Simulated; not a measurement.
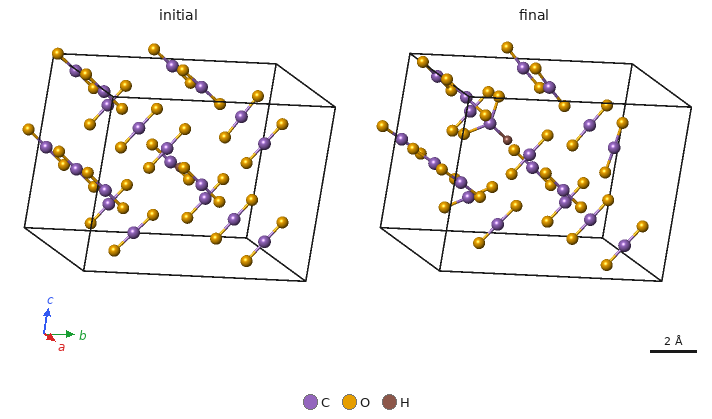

The structure of a defect cell of composition HC16O32 (cell charge −1) before (left) and after (right) a relaxation, at one scale.

A ball-and-stick model of the cell of the calculation (origin shifted), seen slightly off an axis.

Case: H interstitial, charge -1, atoms relaxed at the host's cell.

Method: DFT PBE+D3(BJ), scalar-relativistic, plane waves, PAW. Settings: plane-wave cutoff 420 eV; k-point mesh 2 × 2 × 2; occupations gaussian; smearing width 0.01 eV; no spin polarisation; atoms relaxed in a fixed cell; force threshold 0.025 eV/Å; at most 45 steps.

**What changed between the two?**

The run was cut off at its time limit before the relaxation converged, so the last structure is only a point on the way. The H atom moves most: 1.86 Å along [0 −1 1]. Largest moves by element: H 1.86 Å, O 0.88 Å, C 0.51 Å. The cell stays as it was. Some distances before and after: C–H 2.669 → 1.123 Å, C–O 1.169 → 1.264 Å, C–O 1.169 → 1.163 Å. New near contacts form: C–H (2.67 → 1.12 Å). Among the angles between lasting bonds that change: O–C–O 179.9° → 127.5°, O–C–O 179.9° → 176.0°. The energy falls by 2.741 eV per cell of the calculation in 32 accepted moves (36 points after the start). The largest force component goes from 1.2 to 0.078 eV/Å. The line search rejected the trial steps at points 14, 23, 29, 35 of the run, counted from 0.

Limits of the set-up: the cell is charged, on a uniform background, and energies carry no finite-size correction.

Run time: the PBE+D3(BJ) relaxation behind this (49 atoms in its input) was stopped at its time limit after 11 min of wall time on 4 threads of Intel Xeon Platinum 8488C (Sapphire Rapids), with a peak memory of 3 GiB. Launch command: `dft run input.yaml --threads 4 --pin off --max-ram 6144MiB --backend cpu --events-out ev --progress --plain --runs-dir out`. The machine was shared, so the time is rough. The program was a development build.
